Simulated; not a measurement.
# Ti: a changed input and its effect

System: Ti (P4/nmm, 2 atoms in the cell).
Method of the first run: DFT r2SCAN, scalar-relativistic, plane waves, PAW, no spin polarisation.

The structure derives from an entry of the Crystallography Open Database. Text and figures count atoms from 1; the logs count them from 0 in places.

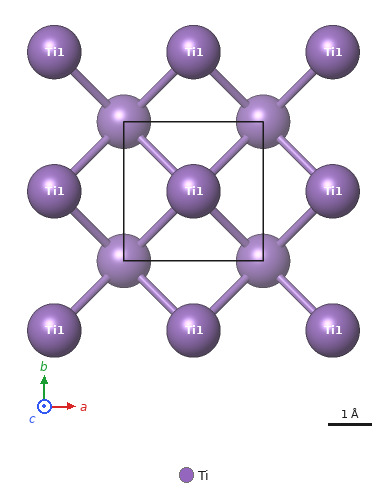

**Figure 1.** The structure (ball-and-stick view of the cell of the calculation, set on other vectors, along the c axis; bonded neighbours outside the cell are drawn too; atoms are numbered from 1 in the order of the input). An atom can appear more than once, as a periodic image. Near neighbours in the periodic cell (some may lie outside the picture): Ti has 4 Ti at 2.61 Å.

Input file, the first run:
```yaml
crystal:
  lattice:
    - [0.0, -3.2517897414, 0.0]
    - [-3.2517897414, 0.0, 0.0]
    - [0.0, 0.0, -3.2517897414]
  atoms:
    - { symbol: Ti, position: [0.5, 0.5, 0.5615045916] }
    - { symbol: Ti, position: [0.0, 0.0, -0.0615045916] }
basis:
  ecutwfc: 500
kpoints:
  mp_grid: { grid: [18, 18, 18] }
hamiltonian:
  xc: r2scan
scf:
  occupations: { method: gaussian, width: 0.15 }
output:
  forces: true
  stress: true
  eigenvalues: true
```

Launched with:
```bash
dft run input.yaml --threads 2 --pin off --max-ram 5120MiB --backend cpu --events-out ev --progress --plain --runs-dir out
```

Hardware: 2 threads of Intel Xeon (Sapphire Rapids), 192 GiB of memory available, shared host.

Output, shortened to warnings, some set-up lines, iterations and results (the first run):
```
Basis set: ecut = 500 eV, 895 PW (Γ), exchange–correlation on 96×96×96 points (64 copies of the dense FFT grid, shifted against one another)
Symmetry: 16 space group operations
k-points: 550 of 5832
Initial density: superposition of atomic densities (neutral atoms: chi_scale 0, normalization atom), corrected by the library's trained network
[...]
SCF iter   1: F=—  HF=-5008.041067 eV  |F-HF|=—  |Δ(HF+E_count)|=         —  Δρ=1.53e-2  dr2=6.59e-2  dr2_τ=1.77e-2  ethr=1.77e-3  ⟨swp⟩=3.2  Hψ=37435  notcnv=0
SCF iter   2: F=—  HF=-5008.098545 eV  |F-HF|=—  |Δ(HF+E_count)|=   5.75e-2  Δρ=5.87e-3  dr2=8.69e-3  dr2_τ=6.55e-4  ethr=2.75e-4  ⟨swp⟩=2.6  Hψ=20894  notcnv=0  defer=28
SCF iter   3: F=—  HF=-5008.099837 eV  |F-HF|=—  |Δ(HF+E_count)|=   1.29e-3  Δρ=1.71e-3  dr2=4.10e-4  dr2_τ=8.86e-5  ethr=3.62e-5  ⟨swp⟩=2.9  Hψ=15344  notcnv=0  defer=28
SCF iter   4: F=—  HF=-5008.100392 eV  |F-HF|=—  |Δ(HF+E_count)|=   5.55e-4  Δρ=5.62e-4  dr2=6.99e-5  dr2_τ=3.18e-6  ethr=1.71e-6  ⟨swp⟩=3.0  Hψ=16089  notcnv=0  defer=28
SCF iter   5: F=—  HF=-5008.100422 eV  |F-HF|=—  |Δ(HF+E_count)|=   3.02e-5  Δρ=1.61e-4  dr2=3.65e-6  dr2_τ=2.99e-7  ethr=2.91e-7  ⟨swp⟩=2.1  Hψ=11512  notcnv=0  defer=28
SCF iter   6: F=—  HF=-5008.100426 eV  |F-HF|=—  |Δ(HF+E_count)|=   3.84e-6  Δρ=2.70e-5  dr2=2.95e-7  dr2_τ=1.43e-8  ethr=1.52e-8  ⟨swp⟩=2.1  Hψ=14262  notcnv=0  defer=28
SCF iter   7: F=-5008.100426 eV  HF=-5008.100426 eV  |F-HF|=1.06e-8  |Δ(HF+E_count)|=   2.46e-8  Δρ=5.85e-6  dr2=4.27e-9  dr2_τ=8.64e-10  ethr=4.17e-10  ⟨swp⟩=5.2  Hψ=35946  …
SCF 1 converged in 7 iterations: F = -5008.100426 eV  dr2 = 4.27e-9
SCF converged after 7 iterations
Free energy (F): -5008.100426 eV
Harris-Foulkes:  -5008.100426 eV  (|F-HF|=1.06e-8)
Internal energy: -5008.052009 eV  (E = F + TS)
E sigma→0 (E₀):  -5008.076217 eV
Entropy (-TS):   -0.048417 eV (-24.208 meV/atom)
Fermi energy:    13.255998 eV
--- Per-component energies (eV) ---
  E_band       = -336.021358
  E_kinetic    = 547.575901
  E_local      = -1648.944849  (includes V_loc(G=0)·N_el)
  E_nonlocal   = 16.200282
  E_hartree    = 679.372587
  E_xc         = -185.894117
  E_vxc        = -265.954925  (∫ρ·V_xc dr)
  E_paw        = -2114.558954  (= ΣΔE_a)
  E_vpaw       = -362.072864  (= ΣTr[D̂ρ^β])
  E_aug_tail   = 0.000186  (compensation charges beyond the density's cutoff)
  E_vtau       = 18.427663  (kinetic-family band-sum trace: ∫τ·v_τ [+ j·A + Jᵃ·Aᵃ] dr)
  E_ewald      = -2301.296130
  E_core_change = -0.506914  (= ΣΔE_core)
  E_smearing   = -0.048417  (= −TS)
  E_closure    = -0.000000  (closes the sum)
  Σ components = -5008.100426   (vs F -5008.100426, Δ=0.00e0)
--- Forces (eV/Å), atoms counted from 1 ---
  atom   1  Ti     0.00000000     0.00000000     1.93124320
  atom   2  Ti     0.00000000     0.00000000    -1.93124320
  max |Σ_I F_I| component: 0.00e0 eV/Å
--- Stress (GPa, compression-positive) ---
        5.326726       0.000000       0.000000
        0.000000       5.326726       0.000000
        0.000000       0.000000      -0.982910
  P = ⅓ Tr σ = 3.2235 GPa (32.235 kbar)
```

For the second run the input was changed thus:
```diff
-    - { symbol: Ti, position: [0.5, 0.5, 0.5615045916] }
-    - { symbol: Ti, position: [0.0, 0.0, -0.0615045916] }
+    - { symbol: Ti, position: [0.5, 0.5, 0.4846238521] }
+    - { symbol: Ti, position: [0.0, 0.0, 0.0153761479] }
```

What does this change do to the results?

With the same functional and potentials, the second run lies 184.5 meV per atom lower. The pressure goes from 3.22 to 0.40 GPa. The largest force goes from 1.931 to 0.454 eV/Å. The SCF takes 6 iterations against 7.

Output, shortened to warnings, some set-up lines, iterations and results (the second run):
```
Basis set: ecut = 500 eV, 895 PW (Γ), exchange–correlation on 96×96×96 points (64 copies of the dense FFT grid, shifted against one another)
Symmetry: 16 space group operations
k-points: 550 of 5832
Initial density: superposition of atomic densities (neutral atoms: chi_scale 0, normalization atom), corrected by the library's trained network
[...]
SCF iter   1: F=—  HF=-5008.424748 eV  |F-HF|=—  |Δ(HF+E_count)|=         —  Δρ=1.45e-2  dr2=6.24e-2  dr2_τ=1.42e-2  ethr=1.77e-3  ⟨swp⟩=3.2  Hψ=36957  notcnv=0
SCF iter   2: F=—  HF=-5008.468611 eV  |F-HF|=—  |Δ(HF+E_count)|=   4.39e-2  Δρ=4.85e-3  dr2=7.12e-3  dr2_τ=6.28e-4  ethr=2.60e-4  ⟨swp⟩=2.3  Hψ=20051  notcnv=0  defer=68
SCF iter   3: F=—  HF=-5008.468978 eV  |F-HF|=—  |Δ(HF+E_count)|=   3.67e-4  Δρ=1.33e-3  dr2=2.48e-4  dr2_τ=8.52e-5  ethr=2.97e-5  ⟨swp⟩=3.0  Hψ=16220  notcnv=0  defer=68
SCF iter   4: F=—  HF=-5008.469388 eV  |F-HF|=—  |Δ(HF+E_count)|=   4.11e-4  Δρ=4.49e-4  dr2=3.54e-5  dr2_τ=3.99e-6  ethr=1.04e-6  ⟨swp⟩=2.0  Hψ=14203  notcnv=0  defer=68
SCF iter   5: F=—  HF=-5008.469433 eV  |F-HF|=—  |Δ(HF+E_count)|=   4.46e-5  Δρ=1.03e-4  dr2=2.66e-6  dr2_τ=1.42e-7  ethr=1.48e-7  ⟨swp⟩=2.2  Hψ=14303  notcnv=0  defer=68
SCF iter   6: F=-5008.469434 eV  HF=-5008.469434 eV  |F-HF|=2.89e-8  |Δ(HF+E_count)|=   1.27e-6  Δρ=1.49e-5  dr2=6.74e-8  dr2_τ=5.75e-9  ethr=4.17e-10  ⟨swp⟩=3.2  Hψ=34297  …
SCF 1 converged in 6 iterations: F = -5008.469434 eV  dr2 = 6.74e-8
SCF converged after 6 iterations
Free energy (F): -5008.469434 eV
Harris-Foulkes:  -5008.469434 eV  (|F-HF|=2.89e-8)
Internal energy: -5008.420560 eV  (E = F + TS)
E sigma→0 (E₀):  -5008.444997 eV
Entropy (-TS):   -0.048874 eV (-24.437 meV/atom)
Fermi energy:    13.289014 eV
--- Per-component energies (eV) ---
  E_band       = -336.188544
  E_kinetic    = 545.742614
  E_local      = -1610.947348  (includes V_loc(G=0)·N_el)
  E_nonlocal   = 15.240559
  E_hartree    = 660.891388
  E_xc         = -185.667352
  E_vxc        = -265.466162  (∫ρ·V_xc dr)
  E_paw        = -2113.825340  (= ΣΔE_a)
  E_vpaw       = -360.849478  (= ΣTr[D̂ρ^β])
  E_aug_tail   = 0.000186  (compensation charges beyond the density's cutoff)
  E_vtau       = 18.309383  (kinetic-family band-sum trace: ∫τ·v_τ [+ j·A + Jᵃ·Aᵃ] dr)
  E_ewald      = -2319.348353
  E_core_change = -0.506914  (= ΣΔE_core)
  E_smearing   = -0.048874  (= −TS)
  E_closure    = -0.000000  (closes the sum)
  Σ components = -5008.469434   (vs F -5008.469434, Δ=0.00e0)
--- Forces (eV/Å), atoms counted from 1 ---
  atom   1  Ti     0.00000000     0.00000000    -0.45412218
  atom   2  Ti     0.00000000     0.00000000     0.45412218
  max |Σ_I F_I| component: 5.55e-17 eV/Å
--- Stress (GPa, compression-positive) ---
        0.464788       0.000000       0.000000
        0.000000       0.464788       0.000000
        0.000000       0.000000       0.278341
  P = ⅓ Tr σ = 0.4026 GPa (4.026 kbar)
```

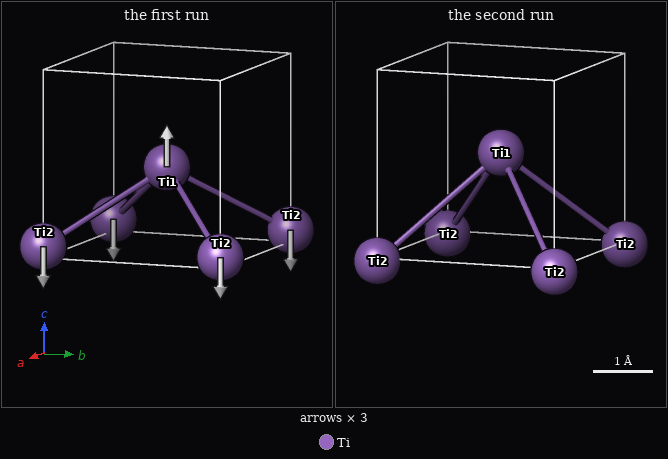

**Figure 2.** The two input geometries at one scale (ball-and-stick view of the cell of the calculation, set on other vectors, seen slightly off an axis). The white arrows on the first give the shifts of the atoms relative to the cell, with their mean removed, magnified 3 times. The largest moves, 0.25 Å, are those of Ti1 and Ti2. (The mean shift of all atoms is removed.) The lattice vectors keep their values. Among the contacts that change: Ti1–Ti2 3.065 → 2.760 Å.

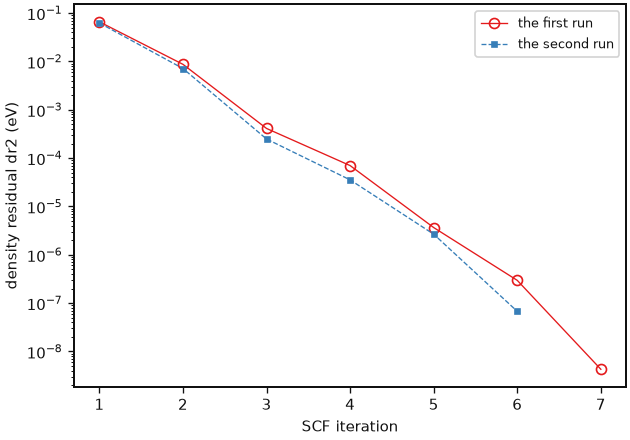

**Figure 3.** Convergence of the two runs: density residual dr2 against the SCF iteration. The first run takes 7 iterations in all, and the second run takes 6.

The two runs side by side:

```csv
quantity,the first run,the second run
outcome,converged,converged
free energy per atom (eV),−2504.0502,−2504.2347
"energy per atom, smearing taken to zero (eV)",−2504.0381,−2504.2225
gap on the mesh (eV),0.00,0.00
pressure (GPa),3.22,0.40
largest force (eV/Å),1.931,0.454
SCF iterations,7,6
irreducible k-points,550,550
plane waves at Γ,895,895
wall time (shared host),12 s,17 s
```
